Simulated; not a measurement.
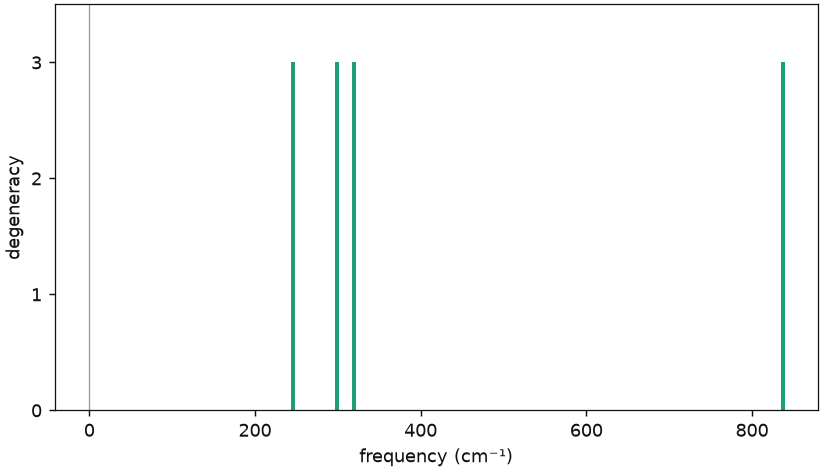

Method: harmonic phonon frequencies at the zone centre with atoms at rest in the given cell, without the long-range term of polar modes, the three translations left out, imaginary frequencies are negative; plane waves with PAW datasets, Γ-centred k mesh. Level: PBEsol, no spin polarisation.

wave cutoff 420 eV; k mesh 10×10×10; occupations Fermi–Dirac; smearing width 0.15 eV; pressure 25 GPa; phonon method linear response.

Structure:
```cif
data_structure
_symmetry_space_group_name_H-M 'P 1'
_symmetry_Int_Tables_number 1
_cell_length_a 3.9791
_cell_length_b 3.9791
_cell_length_c 3.9791
_cell_angle_alpha 90.000
_cell_angle_beta 90.000
_cell_angle_gamma 90.000
_cell_volume 63.00
loop_
_atom_site_label
_atom_site_type_symbol
_atom_site_fract_x
_atom_site_fract_y
_atom_site_fract_z
_atom_site_occupancy
Ti1 Ti 0.50000 0.50000 0.00000 1
Ti2 Ti 0.50000 0.00000 0.50000 1
Ti3 Ti 0.00000 0.50000 0.50000 1
Al1 Al 0.00000 0.00000 0.00000 1
C1 C 0.50000 0.50000 0.50000 1
```

Caption: Zone-centre optical phonon frequencies (the three acoustic modes are left out) for Ti₃AlC, space group Pm-3m (No. 221).

No frequency is imaginary, so the structure is stable to these displacements (zone-boundary modes weren't tested here). The highest mode lies at 837.3 cm⁻¹. The optical modes lie at 246.0 (×3), 299.4 (×3), 319.4 (×3), 837.3 (×3) cm⁻¹.

Note: metal sensitive to the k mesh.

Timing: the PBEsol phonon run behind this took 49 s of wall time on 2 threads of Intel Xeon 6975P-C (Granite Rapids), with a peak memory of 1.7 GiB. The command was `dft run input.yaml --threads 2 --pin off --max-ram 7168MiB --backend cpu --events-out ev --progress --plain --runs-dir out`. The host was shared, so the time is rough. The program was a development build.
